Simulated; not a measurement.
Single-point calculation, with input and output: B4N4O (part 1 of 3)

B4N4O (slab, 9 atoms in the cell), computed with DFT PBE+D3(BJ), scalar-relativistic, plane waves, PAW, spin-polarised.

The structure derives from an entry of the Crystallography Open Database. It belongs to a series of runs on one base structure; here: O lifted by +3.00 A from its best place. Figures and captions count atoms from 1; the log counts them from 0 in places.

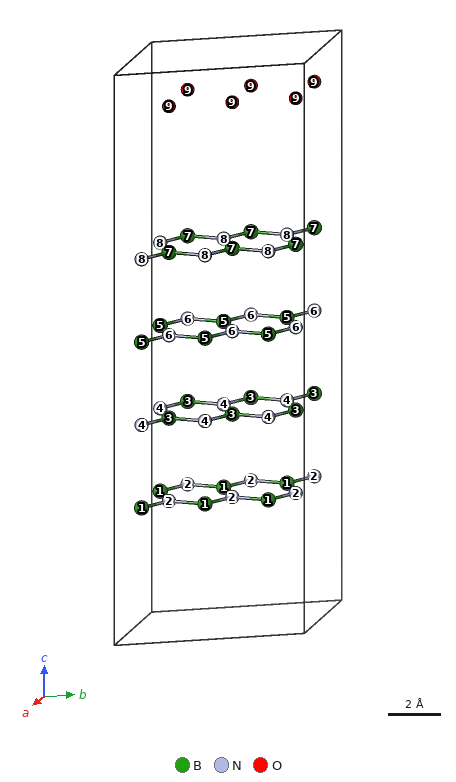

Figure 1. The structure (ball-and-stick view of the 2 × 3 repeat of the cell, with the vacuum cut short, seen slightly off an axis; atoms are numbered from 1 in the order of the input). An atom can appear more than once, as a periodic image.

### Results in brief

| quantity | value |
| --- | --- |
| outcome | converged |
| electrons treated | 38 |
| free energy | −2733.0930 eV |
| work function, top face | 7.49 eV |
| work function, bottom face | 5.78 eV |
| Fermi energy | −0.866 eV |
| gap on the k-point mesh | none (metallic) |
| net moment of the cell | 1.99 μB |
| integrated absolute moment | 1.99 μB |
| work function (upper face) | 7.49 eV |
| largest force (length of the vector) | 0.037 eV/Å |
| hardware | 2 threads of Arm Neoverse V1, 24 GiB of memory available, shared host |
| wall time | 32 s (CPU time 62 s) |
| peak memory | 0.46 GiB |

Warnings of the run: the state was not tested for a lower one; the exchange-correlation potential is rough where the density is thin.

### Input file
```yaml
crystal:
  lattice:
    - [2.5064381127, 0.0, 0.0]
    - [-1.2532190563, 2.1706390786, 0.0]
    - [0.0, 0.0, 28.925271178]
  atoms:
    - { symbol: B, position: [0.6666666667, 0.3333333333, 0.2938606849] }
    - { symbol: "N", position: [0.3333333333, 0.6666666667, 0.2938606849] }
    - { symbol: B, position: [0.3333333333, 0.6666666667, 0.4082389981] }
    - { symbol: "N", position: [0.6666666667, 0.3333333333, 0.4082389981] }
    - { symbol: B, position: [0.6666666667, 0.3333333333, 0.5226173113] }
    - { symbol: "N", position: [0.3333333333, 0.6666666667, 0.5226173113] }
    - { symbol: B, position: [0.3333333333, 0.6666666667, 0.6369956245] }
    - { symbol: "N", position: [0.6666666667, 0.3333333333, 0.6369956245] }
    - { symbol: O, position: [0.3333333333, 0.6666666667, 0.838631901], spin: 2.0 }
basis:
  ecutwfc: 420
kpoints:
  mp_grid: { grid: [12, 12, 1] }
hamiltonian:
  xc: pbe
  dispersion: d3bj
scf:
  occupations: { method: gaussian, width: 0.05 }
output:
  forces: true
  stress: true
  eigenvalues: true
  populations: true
  write_density: true
  write_potential: true
  elf: true
  volumetric_format: npy
magnetization:
  spin_polarized: true
efield:
  axis: 3
  dipole_correction: true
  ramp_width: 0.04
```

Launched with:
```bash
dft run input.yaml --threads 2 --pin off --max-ram 5120MiB --backend cpu --events-out ev --progress --plain --runs-dir out
```

### Log
```
Engine: dft, aarch64-unknown-linux-gnu
Pseudopotentials: kind: paw
Pseudopotential: B, paw, valence charge 3, recommended cutoff 420 eV (normal), B.paw
Pseudopotential: N, paw, valence charge 5, recommended cutoff 420 eV (normal), N.paw
Pseudopotential: O, paw, valence charge 6, recommended cutoff 420 eV (normal), O.paw
Functional definition: PBE
  parameter kappa = 0.804
  parameter beta = 0.06672455060314922
  exchange = pbe_x(kappa = kappa, mu = beta*pi^2/3)
  correlation = pbe_c(beta = beta)
Crystal: 9 atoms, lattice volume = 157.370 Å³
Basis set: ecut = 420 eV, 3091 PW (Γ), exchange–correlation on 36×36×400 points (8 copies of the dense FFT grid, shifted against one another)
Bands: 29, of which v1, the nominal top of the filled ones, is band 19 counted from 1 (18 counted from 0)
Symmetry: 6 space group operations
k-points: 19 of 144 (time reversal used)
Non-local potential: B, projectors of the file, l = 0: 2, l = 1: 2, l = 2: 1
Non-local potential: N, projectors of the file, l = 0: 2, l = 1: 2, l = 2: 1
Non-local potential: O, projectors of the file, l = 0: 2, l = 1: 2, l = 2: 1
PAW form: soft (Blöchl's): semilocal exchange-correlation on the pseudo side does not see the compensation charge
PAW one-centre angular grid: B, 110 points (default); XC on 64 Gauss nodes
PAW one-centre angular grid: N, 110 points (default); XC on 64 Gauss nodes
PAW one-centre angular grid: O, 110 points (default); XC on 64 Gauss nodes
Starting moments: Σ|m| = 2 μB on 1 of 9 sites
Initial wavefunctions: pseudopotential atomic-orbital guess
Functional: x = pbe(κ = 0.804, μ = 0.2195149727645171), c = pbe(β = 0.06672455060314922)
```
